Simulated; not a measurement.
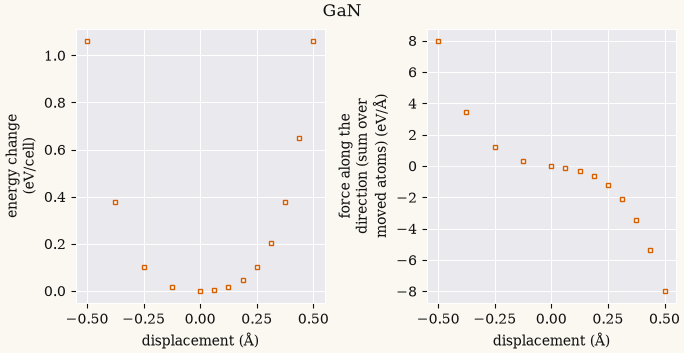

The figure shows the energy change and force along the direction (sum over moved atoms) against displacement for GaN, space group Fm-3m (No. 225).

The given structure:
```
CELL_PARAMETERS angstrom
0.00000 2.13524 2.13524
2.13524 0.00000 2.13524
2.13524 2.13524 0.00000
ATOMIC_POSITIONS crystal
Ga 0.00000 0.00000 0.00000
N 0.50000 0.50000 0.50000
```

Calculation: all atoms of one element of a crystal moved along a line, all else fixed, by plane-wave density functional theory with PAW datasets, free energies less that of the undisturbed cell; scalar-relativistic. Level: r2SCAN, no spin polarisation.

- wave cutoff: 500 eV
- k mesh: 12×12×12
- occupations: Gaussian
- smearing width: 0.05 eV
- k shift: (0, 0, 0) (mesh steps)
- start: as given
- moved element: Ga
- direction: (0, 0, −1) (Cartesian unit vector)

The points at displacement −0.375, −0.125, 0.25 and 0.5 follow from computed ones by symmetry.

### Is the starting structure at a minimum along this coordinate?

Yes: the energy rises on both sides of the starting structure, which is therefore a minimum along this path.

### Read off the course of the force along the direction (sum over moved atoms).

It falls from 8.0 eV/Å at displacement −0.5000 Å to −8.0 eV/Å at 0.5000 Å, and changes sign near 0.00 Å.

Limits of the calculation: reference crystal is not relaxed.

The computed values:

| displacement (Å) | energy change (eV/cell) | force along the direction (sum over moved atoms) (eV/Å) |
| --- | --- | --- |
| −0.5000 | 1.06 | 8.0 |
| −0.3750 | 0.38 | 3.5 |
| −0.2500 | 0.10 | 1.2 |
| −0.1250 | 0.02 | 0.3 |
| 0.0000 | 0.00 | 0.0 |
| 0.0625 | 0.00 | −0.1 |
| 0.1250 | 0.02 | −0.3 |
| 0.1875 | 0.04 | −0.6 |
| 0.2500 | 0.10 | −1.2 |
| 0.3125 | 0.20 | −2.1 |
| 0.3750 | 0.38 | −3.5 |
| 0.4375 | 0.65 | −5.4 |
| 0.5000 | 1.06 | −8.0 |

Time and hardware: 9 of the runs behind this (r2SCAN single point; inputs of 2 atoms) took 3.6 to 10 s of wall time each (median 8.5 s), on one thread of Intel Xeon at 2.7 GHz. Launch command: `dft run input.yaml --threads 1 --pin off --max-ram 2560MiB --backend cpu --events-out ev --progress --plain --runs-dir out`. The hosts were shared with other jobs. The program was a development build.
